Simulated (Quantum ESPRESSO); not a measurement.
## Energy of CoSi along an even scaling of the cell

System: CoSi (8 atoms in the cell).
Method: Kohn-Sham DFT of a periodic cell, LDA, GBRV 1.5 LDA, spin-polarised (Quantum ESPRESSO 7.5).

The 7 runs differ only in the geometry, by an even scaling of the cell at fixed fractional positions. The structure derives from an entry of the Crystallography Open Database.

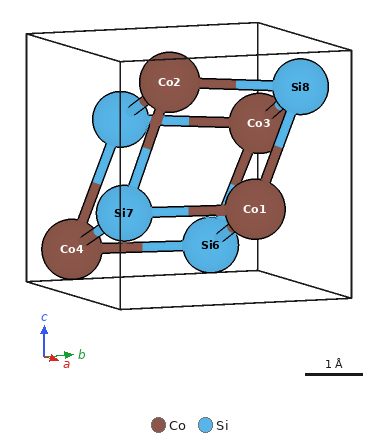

Figure 1. The structure of run 4 (ball-and-stick view of the cell of the calculation, seen slightly off an axis; atoms are numbered from 1 in the order of the input). An atom can appear more than once, as a periodic image.

## Input of run 4
```
&CONTROL
  calculation = 'scf'
  prefix = 'pwscf'
  outdir = './tmp'
  pseudo_dir = './pseudo'
  tprnfor = .true.
  tstress = .true.
  disk_io = 'nowf'
/
&SYSTEM
  ibrav = 0
  nat = 8
  ntyp = 2
  ecutwfc = 56
  ecutrho = 448
  nbnd = 58
  occupations = 'smearing'
  smearing = 'fd'
  degauss = 0.00367493
  nspin = 2
  starting_magnetization(1) = 0.1176
  starting_magnetization(2) = 0
/
&ELECTRONS
  conv_thr = 1.6d-09
  electron_maxstep = 120
  mixing_beta = 0.3
/
ATOMIC_SPECIES
Co    58.9332 co_lda_v1.2.uspp.F.UPF
Si    28.0850 si_lda_v1.uspp.F.UPF
CELL_PARAMETERS angstrom
   4.4380000000    0.0000000000    0.0000000000
   0.0000000000    4.4380000000    0.0000000000
   0.0000000000    0.0000000000    4.4380000000
ATOMIC_POSITIONS crystal
Co     0.8600000000    0.6400000000    0.3600000000
Co     0.6400000000    0.3600000000    0.8600000000
Co     0.3600000000    0.8600000000    0.6400000000
Co     0.1400000000    0.1400000000    0.1400000000
Si     0.1570000000    0.3430000000    0.6570000000
Si     0.3430000000    0.6570000000    0.1570000000
Si     0.6570000000    0.1570000000    0.3430000000
Si     0.8430000000    0.8430000000    0.8430000000
K_POINTS automatic
5 5 5 0 0 0
```

Command:
```bash
OMP_NUM_THREADS=1 mpirun -n 2 pw.x -nk 2 -in pw.in > pw.out
```

Run 3 differs from it as follows:
```diff
-   4.4380000000    0.0000000000    0.0000000000
-   0.0000000000    4.4380000000    0.0000000000
-   0.0000000000    0.0000000000    4.4380000000
+   4.4082138676    0.0000000000    0.0000000000
+   0.0000000000    4.4082138676    0.0000000000
+   0.0000000000    0.0000000000    4.4082138676
```

## Results, with one run withheld

| run | volume per atom (Å³) | free energy per atom, from the lowest run given (meV) | pressure (GPa) |
| --- | --- | --- | --- |
| 1 | 10.271 | 0.00 | 1.47 |
| 2 | 10.489 | 1.60 | −3.87 |
| 3 | 10.708 | ? | ? |
| 4 | 10.926 | 24.66 | −12.81 |
| 5 | 11.145 | 44.69 | −16.62 |
| 6 | 11.363 | 69.54 | −19.90 |
| 7 | 11.582 | 98.69 | −22.90 |

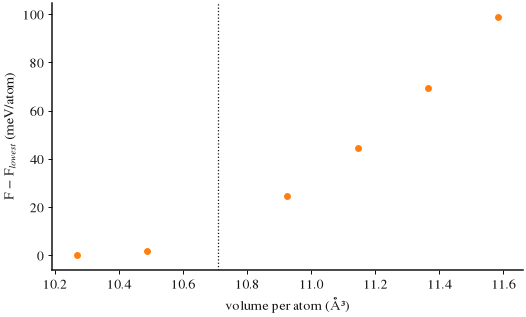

Figure 2. Free energy per atom of the runs given; the dotted line marks run 3.

Estimate the energy of run 3 from the others.

A cubic polynomial in V^(−2/3) (the Birch–Murnaghan form), fitted to the 6 runs given, misses them by at most 0.03 meV per atom. With x = V^(−2/3) − 0.20284 Å⁻², it reads F = 26.298 − 6635.5 x + 4.0906e+05 x² + 6.1918e+05 x³ (meV per atom). At run 3 it gives 10.09 meV per atom, and the run itself gives 10.08. The slope of the fit gives a pressure −dF/dV of −8.55 GPa there, and the run prints −8.66 GPa. The two needn't agree exactly: the fit is approximate, and the printed stress is taken on a finite basis. The fit has its minimum at 10.332 Å³ per atom, where V d²F/dV² gives 260 GPa. Cell shape and fractional positions are held, so this is the stiffness under even scaling; the relaxed bulk modulus wasn't computed.

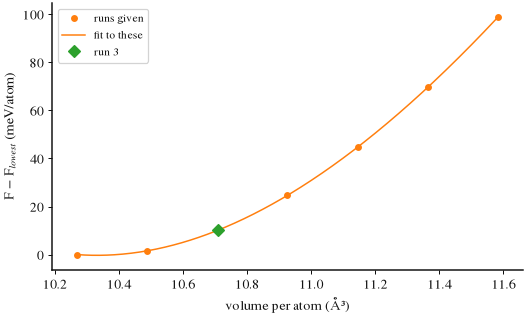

Figure 3. The fit and the withheld run.

## Some lines of the output (run 3)
```
[...]
     total energy              =   -1232.37907613 Ry
     total energy              =   -1232.18663383 Ry
     total energy              =   -1232.27113875 Ry
     total energy              =   -1232.32740821 Ry
     total energy              =   -1232.32866786 Ry
     total energy              =   -1232.32858668 Ry
     total energy              =   -1232.32863415 Ry
     total energy              =   -1232.32863782 Ry
     total energy              =   -1232.32863785 Ry
     the Fermi energy is    16.5739 ev
!    total energy              =   -1232.32863786 Ry
     The total energy is F=E-TS. E is the sum of the following terms:
     Computing stress (Cartesian axis) and pressure
          total   stress  (Ry/bohr**3)                   (kbar)     P=      -86.60
```

Time and hardware: 7 timed runs behind this (LDA single point; inputs of 8 atoms) took 2.5 to 3.6 min of wall time each (median 2.7 min), on 2 MPI ranks of Arm Neoverse N1. The hosts were shared with other jobs.
